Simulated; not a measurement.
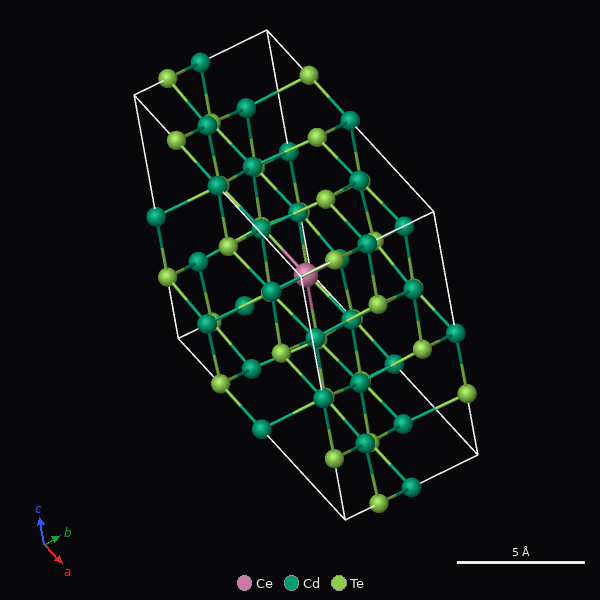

Ball-and-stick representation of a periodic structure, projected slightly off an axis. The outline marks the supercell. The host is CdTe, in a cell of 32 sites, and the cell is neutral.

Where does the cell differ from the host, and how?

Cerium on a cadmium site (a substitutional impurity). It is bonded to four Te in a tetrahedral arrangement at about 3.1 Å.

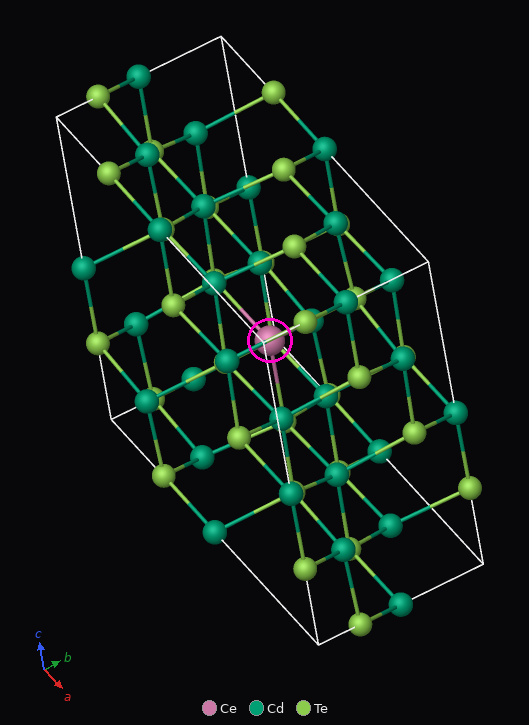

The same cell with a ring at the defect's site.

The atoms were relaxed in the host's cell with the program, DFT PBE+U, scalar-relativistic, plane waves, PAW.

Time and hardware: the PBE+U relaxation behind this (32 atoms in its input) needed 7.3 min of wall time on 8 threads of Arm Neoverse V1, with a peak memory of 9.8 GiB. The machine was shared, and the program was a development build.
